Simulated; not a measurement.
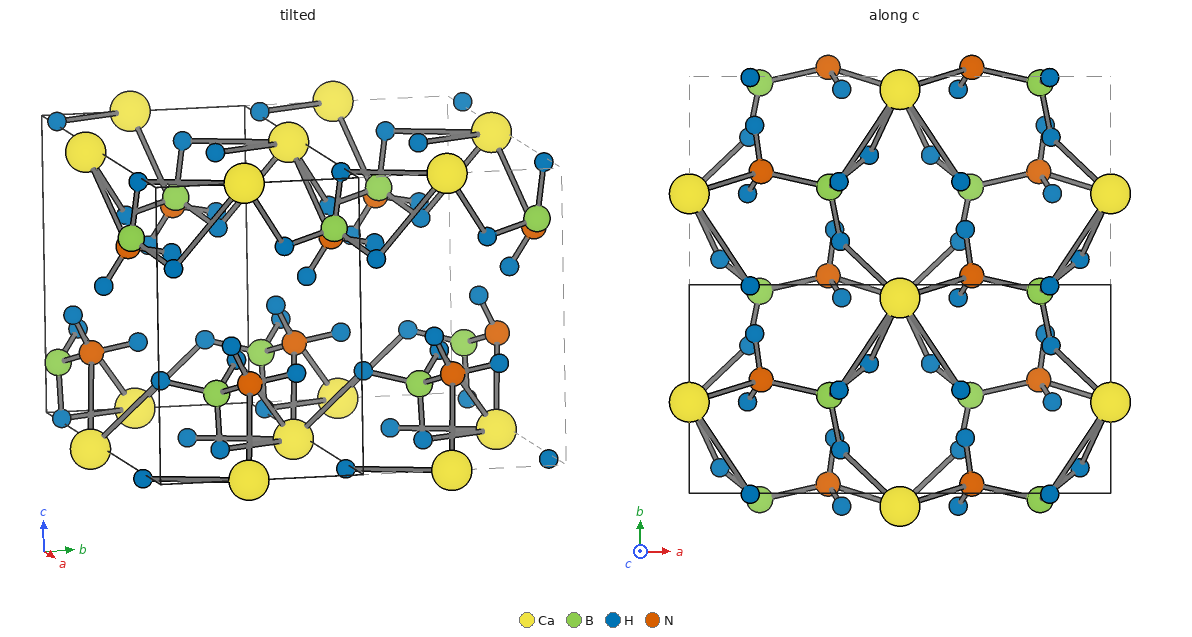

An orthographic ball-and-stick view of the structure, slightly off an axis and along the c axis. The structure is repeated 1×2×1 times; solid lines mark one conventional unit cell. Cell: a = 9.060 Å, b = 4.473 Å, c = 6.354 Å, α = 90.00°, β = 93.43°, γ = 90.00°.

- Its composition is CaB2H10N2.
- The atoms follow space group C2 (No. 5); the Bravais lattice is base-centred monoclinic.
- Cell content: 2 Ca, 4 B, 20 H, 4 N, that is 2 formula units.
- Within bonding distance, the neighbour counts come to Ca 8, B 4, H 1 to 2 (mean 1.6) and N 4.

The initial geometry was a structure listed in the Materials Project. Earlier steps of the study may have refined or changed the cell and positions. It was run through an electronic-structure code as a DFT input.

Time and hardware: the run behind this (15 atoms in its input) needed 34 s on one thread of Intel Xeon 6975P-C (Granite Rapids). The host was shared with other jobs. The program was a development build.
